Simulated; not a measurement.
## Geometry relaxation of Mo (part 2 of 2)

Continued. System: Mo (slab, 12 atoms in the cell). Method: DFT PBE, scalar-relativistic, plane waves, PAW, no spin polarisation; cutoff 420 eV, 4×4×1 k-mesh, Gaussian smearing of 0.1 eV. The structure derives from an entry of the Crystallography Open Database. The input holds or restrains some coordinates. It belongs to a series of runs on one base structure; here: clean slab, lower planes held.

Geometry of the input (Å; fractional positions):
```
5.4740  0.0000  0.0000
-1.8247  5.1610  0.0000
0.0000  0.0000  20.4695
Mo 0.2500  0.2500  0.3908
Mo 0.2500  0.7500  0.3908
Mo 0.7500  0.2500  0.3908
Mo 0.7500  0.7500  0.3908
Mo 0.5000  0.5000  0.5000
Mo 0.5000  0.0000  0.5000
Mo 0.0000  0.5000  0.5000
Mo 0.0000  0.0000  0.5000
Mo 0.7500  0.7500  0.6092
Mo 0.7500  0.2500  0.6092
Mo 0.2500  0.7500  0.6092
Mo 0.2500  0.2500  0.6092
```

```
WARN: The output density's exchange-correlation potential varies sharply where the density is thin. Do not read a vacuum level from v_tot or v_xc, or from such a field of the output density. On a cell that repeats whose density bears no net charge and no dipole along the vacuum's axis use v_es (v_loc + v_h of the components); under efield.dipole_correction with no amplitude use v_es + v_field, which holds any external_charges[].barrier, or the levels of the report's work_function block, which leave it out; under a non-zero efield.amplitude the vacuum is tilted and has no level; on a cell that repeats and bears such a dipole with no correction it is tilted too, and efield.dipole_correction with no amplitude gives each side of its ramp a level where efield: is served; in a cell that repeats whose density bears a net charge (total_charge, or a fill off its count) it is curved and has none; of a slab under crystal.periodic whose density bears no net charge use v_es, which has a level on each side, short of where the two are joined; of another it falls or rises all the way out and has none; of a slab beside external_charges read slab_vacuum_level instead, which it has where they leave it neutral. The grid or the basis barely resolves most such structure, and the values can differ between equally converged runs; as a rule a tighter scf.convergence.dr2_threshold does not remove it. Where the density itself ripples (under the LDA too) a higher basis.ecutwfc lessens it. The files hold the spikes' plane waves up to the density's cutoff. Files: v_tot_of_output_density and the like, and their columns of v_z.tsv (output.write_potential); v_xc_of_output_density and the like, and their columns of v_comp_z.tsv (output.write_potential_components). Measured: with its Gaussian average of σ = 0.25 Å subtracted twice, the exchange-correlation potential is over 0.1 eV at 80 of the grid points where the equally averaged density (valence and model cores) is under 1e-3 e/Å³, and 0.320 eV at the most among them, at an averaged density of 2.3e-8 e/Å³. The input density's (outcome.potential() and, of a run that writes arrays, v_tot and v_xc) is over 0.1 eV, so measured, at 4 points of its own thin density, 0.104 eV at the most. See output.write_potential in the manual, Limitations
SCF converged after 6 iterations
Free energy (F): -59462.129469 eV
Harris-Foulkes:  -59462.129469 eV  (|F-HF|=5.03e-8)
Internal energy: -59462.082284 eV  (E = F + TS)
E sigma→0 (E₀):  -59462.105876 eV
Entropy (-TS):   -0.047185 eV (-3.932 meV/atom)
Fermi energy:    3.760136 eV
Dipole field:    D = -0.000126 V/Å  (p = -0.000404 e·Å, saw-weighted, corrected)
Work function:   Φ+ = 4.6951 eV   Φ− = 4.6925 eV
Levels:          The Fermi level and band energies are counted from a zero that moves with the ramp; work functions are not
--- Per-component energies (eV) ---
  E_band       = -3535.257525
  E_kinetic    = 5276.741327
  E_local      = -158743.432651  (includes V_loc(G=0)·N_el)
  E_nonlocal   = 1722.618277
  E_hartree    = 76335.229519
  E_xc         = -2189.589080
  E_vxc        = -2731.291158  (∫ρ·V_xc dr)
  E_paw        = -38417.156814  (= ΣΔE_a)
  E_vpaw       = -1730.326988  (= ΣTr[D̂ρ^β])
  E_aug_tail   = 0.000516  (compensation charges beyond the density's cutoff)
  E_efield     = 0.000000  (sawtooth field / dipole correction)
  E_vefield    = -0.001964  (∫n·V_field dr)
  E_ewald      = 56553.506624
  E_smearing   = -0.047185  (= −TS)
  E_closure    = 0.000000  (closes the sum)
  Σ components = -59462.129469   (vs F -59462.129469, Δ=0.00e0)
--- Forces (eV/Å), atoms counted from 1 ---
  atom   1  Mo     0.00000000    -0.00000000     0.00086850
  atom   2  Mo     0.00000000    -0.00000000     0.00086850
  atom   3  Mo     0.00000000    -0.00000000     0.00086850
  atom   4  Mo     0.00000000    -0.00000000     0.00086850
  atom   5  Mo     0.00000000    -0.00000000     0.00058122
  atom   6  Mo     0.00000000    -0.00000000     0.00058122
  atom   7  Mo     0.00000000    -0.00000000     0.00058122
  atom   8  Mo     0.00000000    -0.00000000     0.00058122
  atom   9  Mo     0.00000000     0.00000000    -0.00145118
  atom  10  Mo     0.00000000     0.00000000    -0.00145118
  atom  11  Mo     0.00000000     0.00000000    -0.00145118
  atom  12  Mo    -0.00000000     0.00000000    -0.00145118
  max |Σ_I F_I| component: 5.83e-6 eV/Å
--- Band table (eV; the first three rows and the last of 7) ---
  k-point 0: bands = ["-57.5116", "-57.3356", "-57.3356", "-57.2711", "-57.1939", "-57.1459", "-57.0668", "-57.0668", "-57.0665", "-57.0665", "-56.9779", "-56.9515", "-32.1944", "-32.1944", "-32.1643", "-32.0273", "-31.9629", "-31.9629", "-31.7308", "-31.7154", "-31.6689", "-31.6689", "-31.6455", "-31.6412", "-31.3596", "-31.2451", "-31.2451", "-31.2366", "-31.2366", "-31.2364", "-31.2181", "-31.1782", "-31.1782", "-31.1522", "-31.1096", "-30.9237", "-30.8617", "-30.8617", "-30.8429", "-30.8136", "-30.7679", "-30.7113", "-30.7113", "-30.6660", "-30.6356", "-30.6356", "-30.5909", "-30.5907", "-2.6916", "-1.3962", "-1.3022", "-1.1149", "-1.1149", "-1.0983", "-1.0580", "-0.8857", "-0.8857", "-0.8607", "-0.1285", "0.1985", "0.1985", "0.5161", "0.6367", "0.6367", "0.8256", "0.8256", "0.9263", "1.0008", "1.2812", "1.2812", "1.6003", "2.3377", "2.4524", "2.5597", "2.7345", "2.7345", "2.8503", "3.5056", "3.5766", "4.0051", "4.0051", "4.0483", "4.5640", "5.0249", "5.0249", "5.0694", "5.0922", "5.1212", "5.2237", "5.2661", "5.3652", "5.3652", "5.3913", "5.4399", "5.4399", "5.6495", "5.6936", "5.6936", "5.8197", "5.9060", "5.9060"]
  k-point 1: bands = ["-57.4871", "-57.3628", "-57.3265", "-57.2809", "-57.1755", "-57.1335", "-57.0853", "-57.0773", "-57.0536", "-57.0498", "-56.9909", "-56.9683", "-32.1472", "-32.0844", "-32.0672", "-31.9837", "-31.9187", "-31.8995", "-31.7496", "-31.7173", "-31.6560", "-31.6083", "-31.5587", "-31.5312", "-31.4837", "-31.3394", "-31.3214", "-31.3098", "-31.2260", "-31.2191", "-31.1906", "-31.1624", "-31.1088", "-31.0505", "-31.0297", "-30.9962", "-30.9735", "-30.9234", "-30.8921", "-30.8273", "-30.8195", "-30.7787", "-30.7475", "-30.7315", "-30.6969", "-30.6461", "-30.6364", "-30.6335", "-2.2177", "-0.9994", "-0.9786", "-0.8496", "-0.8492", "-0.6901", "-0.6419", "-0.6102", "-0.6089", "-0.4979", "0.1666", "0.3228", "0.6249", "0.6563", "0.8307", "0.8605", "0.8802", "0.9536", "0.9616", "1.0255", "1.4468", "1.6230", "1.6500", "1.9048", "2.0752", "2.1286", "2.2261", "2.7400", "3.1055", "3.1264", "3.2427", "3.3601", "3.3952", "3.8295", "3.8731", "4.1080", "4.2990", "4.3747", "4.4008", "4.8942", "4.9183", "4.9233", "5.0100", "5.2064", "5.3085", "5.3460", "5.3686", "5.3762", "5.4703", "5.4937", "5.6076", "5.7108", "5.7833"]
  k-point 2: bands = ["-57.4263", "-57.4263", "-57.3040", "-57.3040", "-57.1306", "-57.1306", "-57.1045", "-57.1045", "-57.0224", "-57.0224", "-57.0089", "-57.0089", "-32.0480", "-32.0480", "-31.8919", "-31.8919", "-31.8125", "-31.8125", "-31.7652", "-31.7652", "-31.7086", "-31.7086", "-31.4444", "-31.4444", "-31.4270", "-31.4270", "-31.2281", "-31.2281", "-31.2132", "-31.2132", "-31.1610", "-31.1610", "-31.1320", "-31.1320", "-31.1064", "-31.1064", "-30.9676", "-30.9676", "-30.9410", "-30.9410", "-30.8695", "-30.8695", "-30.8438", "-30.8438", "-30.6674", "-30.6674", "-30.6452", "-30.6452", "-1.2482", "-1.2482", "-0.4034", "-0.4034", "-0.2011", "-0.2011", "-0.1088", "-0.1088", "-0.0654", "-0.0654", "0.2883", "0.2883", "0.6763", "0.6763", "0.8972", "0.8972", "0.9101", "0.9101", "1.3039", "1.3039", "1.4788", "1.4788", "1.7036", "1.7036", "2.4091", "2.4091", "2.5482", "2.5482", "2.5553", "2.5553", "2.7559", "2.7559", "3.0997", "3.0997", "3.1132", "3.1132", "4.0754", "4.0754", "4.2274", "4.2274", "4.2384", "4.2384", "4.5644", "4.5644", "4.8973", "4.8973", "5.0613", "5.0613", "5.3649", "5.3649", "5.4590", "5.4590", "5.4851"]
  k-point 6: bands = ["-57.3921", "-57.3921", "-57.3372", "-57.3372", "-57.0869", "-57.0869", "-57.0667", "-57.0667", "-57.0657", "-57.0657", "-57.0500", "-57.0500", "-31.8949", "-31.8949", "-31.8515", "-31.8515", "-31.7801", "-31.7801", "-31.5848", "-31.5848", "-31.5274", "-31.5274", "-31.4720", "-31.4720", "-31.2486", "-31.2486", "-31.2352", "-31.2352", "-31.2235", "-31.2235", "-31.1785", "-31.1785", "-31.1575", "-31.1575", "-31.1422", "-31.1422", "-31.1275", "-31.1275", "-31.0069", "-31.0069", "-30.9371", "-30.9371", "-30.8922", "-30.8922", "-30.8674", "-30.8674", "-30.8134", "-30.8134", "-0.7947", "-0.7947", "-0.2088", "-0.2088", "0.0964", "0.0964", "0.3069", "0.3069", "0.5117", "0.5117", "0.7957", "0.7957", "0.8174", "0.8174", "1.1597", "1.1597", "1.1872", "1.1872", "1.4780", "1.4780", "1.7326", "1.7326", "2.3892", "2.3892", "2.4644", "2.4644", "2.5259", "2.5259", "2.7221", "2.7221", "2.9438", "2.9438", "2.9812", "2.9812", "3.0868", "3.0868", "3.1141", "3.1141", "3.4587", "3.4587", "4.1515", "4.1515", "4.1692", "4.1692", "4.3453", "4.3453", "4.5822", "4.5822", "4.7697", "4.7697", "4.8052", "4.8052", "4.9551"]
--- Relaxed structure (4 steps of the walk, 4 accepted, 0 SCFs on fresh bases) ---
  F+E_penalty+E_count = -59462.12946851 eV   max|allowed force component| = 1.451e-3 eV/Å
  atoms:
    - { symbol: Mo, position: [0.24999999999999997, 0.24999999999999994, 0.39082469630000005] }
    - { symbol: Mo, position: [0.25, 0.7499999999999999, 0.39082469630000005] }
    - { symbol: Mo, position: [0.75, 0.25, 0.39082469630000005] }
    - { symbol: Mo, position: [0.75, 0.7499999999999999, 0.39082469630000005] }
    - { symbol: Mo, position: [0.49999999999999994, 0.4999999999999999, 0.4954761285559507] }
    - { symbol: Mo, position: [0.5, 9.96016920596795e-19, 0.4954761285559507] }
    - { symbol: Mo, position: [-2.7755575615628914e-17, 0.49999999999999994, 0.4954761285559507] }
    - { symbol: Mo, position: [3.3200564019340614e-19, 9.960169205632997e-19, 0.4954761285559507] }
    - { symbol: Mo, position: [0.75, 0.7499999999999999, 0.6001330735224484] }
    - { symbol: Mo, position: [0.75, 0.25, 0.6001330735224484] }
    - { symbol: Mo, position: [0.25, 0.7499999999999999, 0.6001330735224484] }
    - { symbol: Mo, position: [0.24999999999999997, 0.24999999999999994, 0.6001330735224484] }
```

Trajectory as extended XYZ (Å, eV, eV/Å), 4 frames, from step=1 to step=4:
```
12
Lattice="5.4740 0.0000 0.0000 -1.8247 5.1610 0.0000 0.0000 0.0000 20.4695" Properties=species:S:1:pos:R:3:forces:R:3 step=1 energy=-59461.85281
Mo    0.9123    1.2902    8.0000    0.0000   0.0000   0.7036
Mo    0.0000    3.8707    8.0000    0.0000   0.0000   0.7036
Mo    3.6494    1.2902    8.0000    0.0000   0.0000   0.7036
Mo    2.7370    3.8707    8.0000    0.0000   0.0000   0.7036
Mo    1.8247    2.5805   10.2348    0.0000   0.0000   0.0000
Mo    2.7370    0.0000   10.2348    0.0000   0.0000   0.0000
Mo   -0.9123    2.5805   10.2348    0.0000   0.0000   0.0000
Mo    0.0000    0.0000   10.2348    0.0000   0.0000   0.0000
Mo    2.7370    3.8707   12.4695    0.0000   0.0000  -0.7036
Mo    3.6494    1.2902   12.4695    0.0000   0.0000  -0.7036
Mo    0.0000    3.8707   12.4695    0.0000   0.0000  -0.7036
Mo    0.9123    1.2902   12.4695    0.0000   0.0000  -0.7036
12
Lattice="5.4740 0.0000 0.0000 -1.8247 5.1610 0.0000 0.0000 0.0000 20.4695" Properties=species:S:1:pos:R:3:forces:R:3 step=2 energy=-59462.11209
Mo    0.9123    1.2902    8.0000    0.0000   0.0000   0.0841
Mo    0.0000    3.8707    8.0000    0.0000   0.0000   0.0841
Mo    3.6494    1.2902    8.0000    0.0000   0.0000   0.0841
Mo    2.7370    3.8707    8.0000    0.0000   0.0000   0.0841
Mo    1.8247    2.5805   10.1613    0.0000   0.0000  -0.3035
Mo    2.7370    0.0000   10.1613    0.0000   0.0000  -0.3035
Mo   -0.9123    2.5805   10.1613    0.0000   0.0000  -0.3035
Mo    0.0000    0.0000   10.1613    0.0000   0.0000  -0.3035
Mo    2.7370    3.8707   12.2707    0.0000   0.0000   0.2197
Mo    3.6494    1.2902   12.2707    0.0000   0.0000   0.2197
Mo    0.0000    3.8707   12.2707    0.0000   0.0000   0.2197
Mo    0.9123    1.2902   12.2707    0.0000   0.0000   0.2197
12
Lattice="5.4740 0.0000 0.0000 -1.8247 5.1610 0.0000 0.0000 0.0000 20.4695" Properties=species:S:1:pos:R:3:forces:R:3 step=3 energy=-59462.12810
Mo    0.9123    1.2902    8.0000    0.0000   0.0000   0.0467
Mo    0.0000    3.8707    8.0000    0.0000   0.0000   0.0467
Mo    3.6494    1.2902    8.0000    0.0000   0.0000   0.0467
Mo    2.7370    3.8707    8.0000    0.0000   0.0000   0.0467
Mo    1.8247    2.5805   10.1502    0.0000   0.0000  -0.0888
Mo    2.7370    0.0000   10.1502    0.0000   0.0000  -0.0888
Mo   -0.9123    2.5805   10.1502    0.0000   0.0000  -0.0888
Mo    0.0000    0.0000   10.1502    0.0000   0.0000  -0.0888
Mo    2.7370    3.8707   12.2849    0.0000   0.0000   0.0420
Mo    3.6494    1.2902   12.2849    0.0000   0.0000   0.0420
Mo    0.0000    3.8707   12.2849    0.0000   0.0000   0.0420
Mo    0.9123    1.2902   12.2849    0.0000   0.0000   0.0420
12
Lattice="5.4740 0.0000 0.0000 -1.8247 5.1610 0.0000 0.0000 0.0000 20.4695" Properties=species:S:1:pos:R:3:forces:R:3 step=4 energy=-59462.12947
Mo    0.9123    1.2902    8.0000    0.0000   0.0000   0.0009
Mo    0.0000    3.8707    8.0000    0.0000   0.0000   0.0009
Mo    3.6494    1.2902    8.0000    0.0000   0.0000   0.0009
Mo    2.7370    3.8707    8.0000    0.0000   0.0000   0.0009
Mo    1.8247    2.5805   10.1422    0.0000   0.0000   0.0006
Mo    2.7370    0.0000   10.1422    0.0000   0.0000   0.0006
Mo   -0.9123    2.5805   10.1422    0.0000   0.0000   0.0006
Mo    0.0000    0.0000   10.1422    0.0000   0.0000   0.0006
Mo    2.7370    3.8707   12.2844    0.0000   0.0000  -0.0015
Mo    3.6494    1.2902   12.2844    0.0000   0.0000  -0.0015
Mo    0.0000    3.8707   12.2844    0.0000   0.0000  -0.0015
Mo    0.9123    1.2902   12.2844    0.0000   0.0000  -0.0015
```

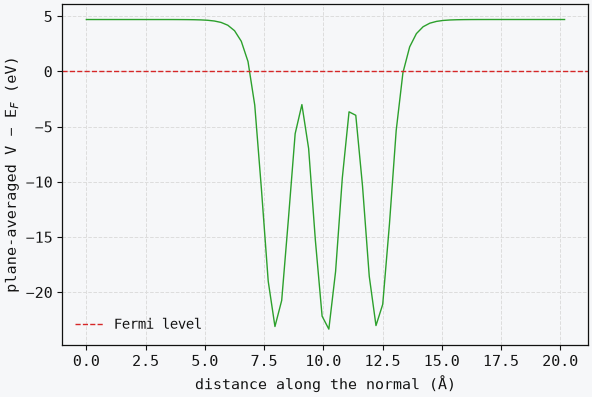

*Plane average of the electrostatic potential energy of an electron across the cell, from the Fermi level.*

The vacuum level lies 4.70 eV above the Fermi level.

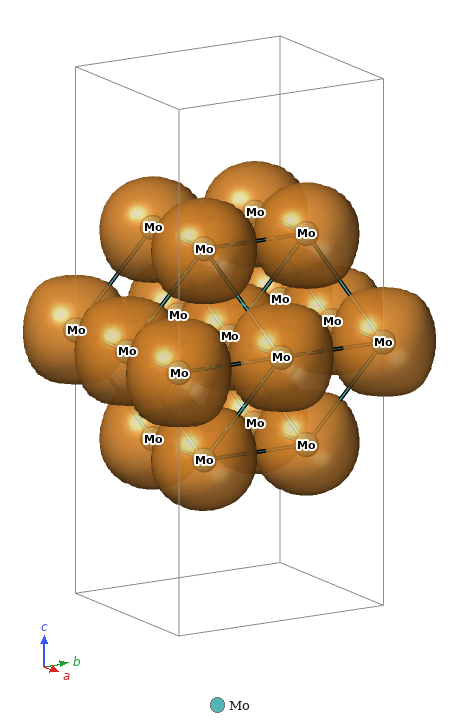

*Isosurface of the valence electron density at 0.5 e/Å³ (orange), seen slightly off an axis. Sticks mark near contacts.*

At this value the density breaks into separate islands; it holds about 75 % of the electrons treated as valence (semicore included). It is pinched off along the Mo–Mo (2.66 Å) and Mo–Mo (2.74 Å) contacts. On the grid the lowest density along these lines, outside the cores, is 0.43 e/Å³ (Mo–Mo, 2.66 Å) and 0.38 e/Å³ (Mo–Mo, 2.74 Å). The fields are those of the smooth PAW valence density.

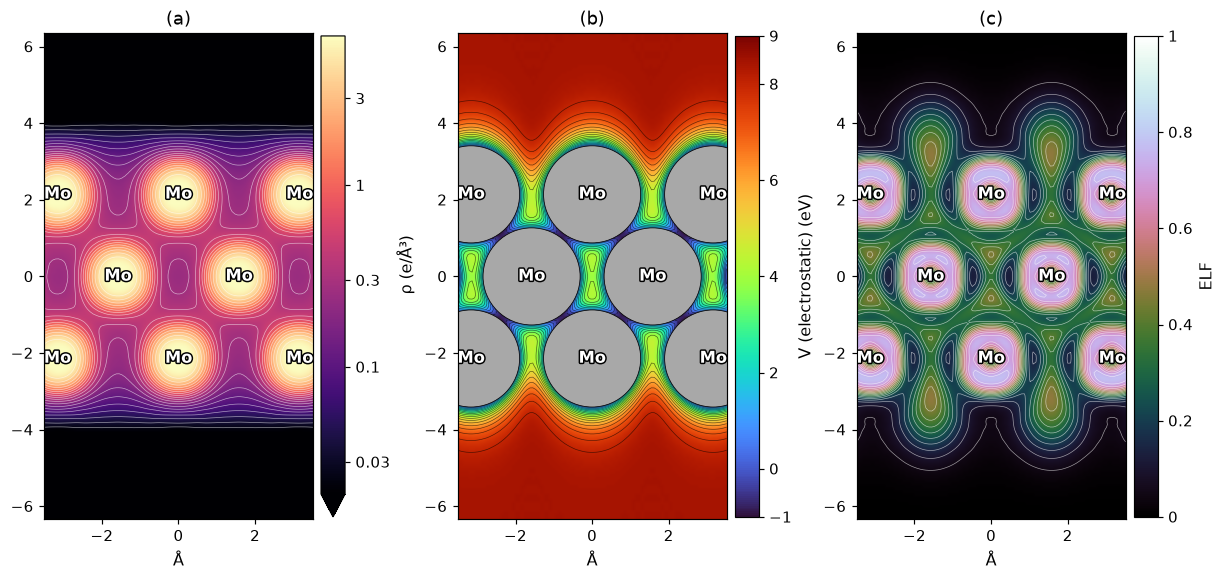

*(a) valence electron density; (b) electrostatic potential energy of an electron; (c) ELF on the (11̄0) plane of the calculation cell, a cut from vacuum to vacuum. Grey discs, where drawn, cover atomic cores.*

Mo–Mo (2.66 Å): ρ at the midpoint is about 0.43 e/Å³; the ELF is about 0.35 at the midpoint; no localised pair between them. The density dies away to nearly zero in the vacuum. The strong features right at Mo lie inside the PAW spheres (semicore, d or f shells) and say nothing about bonding.

Summary:

- outcome: converged under the restraints of the input
- electrons treated: 168
- free energy: −59462.1295 eV
- work function, top face: 4.70 eV
- work function, bottom face: 4.69 eV
- Fermi energy: 3.760 eV
- gap on the k-point mesh: none (metallic)
- final volume: 578.29 Å³
- work function (upper face): 4.70 eV
- largest force (length of the vector) at the end, held atoms and coordinates included: 0.001 eV/Å
- wall time: 27 s (CPU time 1.7 min)
- peak memory: 1.5 GiB

The program warns: the exchange-correlation potential is rough where the density is thin.
